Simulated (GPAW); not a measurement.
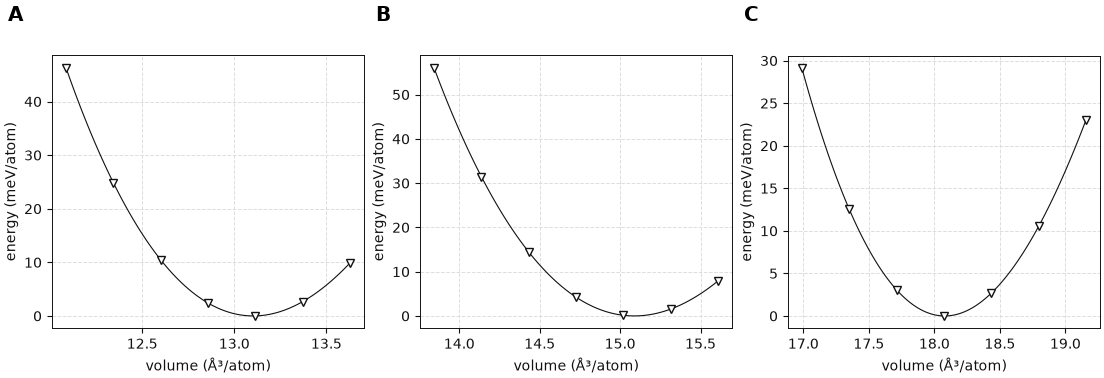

Each panel shows the energy against volume for one of these solids: BaTiO₃, Pm-3m (No. 221); BaZrO₃, Pm-3m (No. 221); TiO₂, R-3m (No. 166).

How it was computed, with GPAW 26.7.0: PAW DFT in plane waves, on a grid or in atomic orbitals, no spin polarisation; energies at scaled volumes of the given cell, shape and fractions fixed, counted from the fit's minimum, third-order Birch-Murnaghan fit. Level: PBE.

> Match the panels to the solids.

A is BaTiO₃ (energy from 0.03 meV/atom to 46.29 meV/atom, V0 13.1 Å³/atom, B0 162 GPa); B is BaZrO₃ (energy from 0.14 meV/atom to 56.07 meV/atom, V0 15.09 Å³/atom, B0 150 GPa); C is TiO₂ (energy from 0.01 meV/atom to 29.08 meV/atom, V0 18.08 Å³/atom, B0 127 GPa).

For TiO₂, limits of the calculation: the atomic fractions, and in a volume scan the shape, are frozen while scaling, which makes layered, chain and framework solids too stiff.

Cost: 3 timed runs behind this (PBE equation of state; inputs of 3 to 5 atoms) needed 4.5 to 29 min of wall time each, on one thread of Arm Neoverse V2 or Intel Xeon Platinum 8581C (Emerald Rapids). The hosts were shared, so the times are rough.
